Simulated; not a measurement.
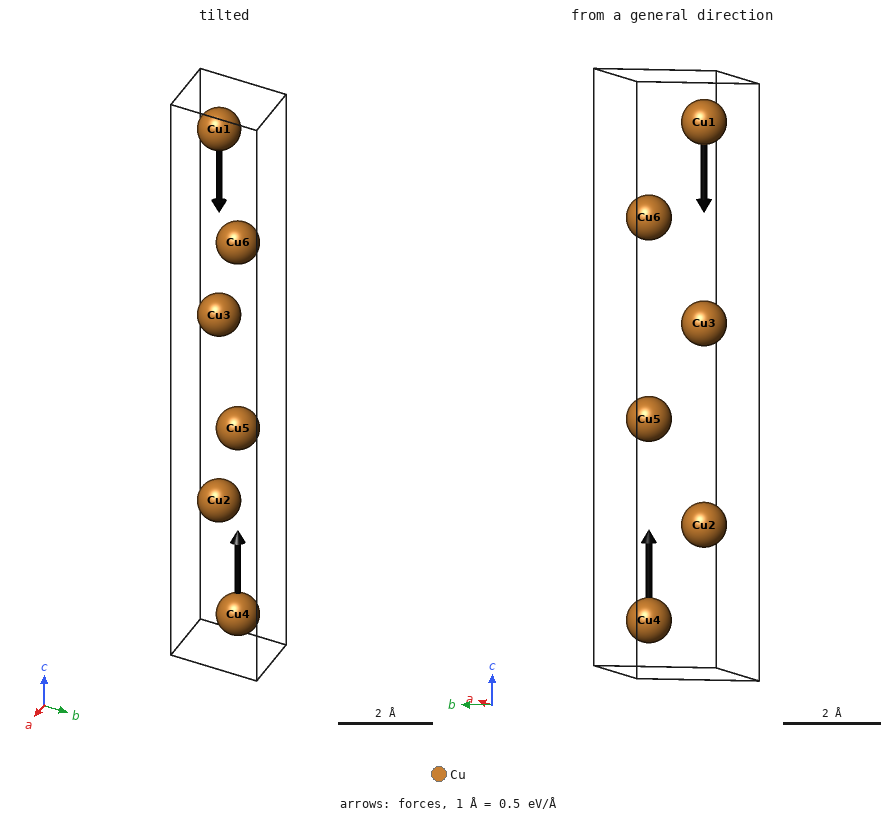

View slightly off an axis and from a general direction, drawn as a spheres-only model. The outline marks the simulation cell. The arrows are the computed forces on the atoms.

System: Cu. Calculation details: DFT PBE, scalar-relativistic, plane waves, PAW; an energy cutoff of 420 eV, a 26×26×5 mesh of k-points, Gaussian smearing of 0.15 eV, no spin polarisation.

### Is the structure at a minimum of the energy?

No. The atoms still feel forces of up to about 0.73 eV/Å, far above a usual threshold of 0.01 to 0.03 eV/Å.

### Which atom is pushed hardest?

Cu1 and Cu4, about 0.73 eV/Å.

It goes back to a structure listed in the Materials Project. The crystal was then opened or pressed together across a cut. It was run through an electronic-structure code as a DFT input.

The PBE single point behind this (6 atoms in its input) needed 48 s on 2 threads of Arm Neoverse V1, with a peak memory of 1.2 GiB. The host was shared with other jobs. The program was a development build.
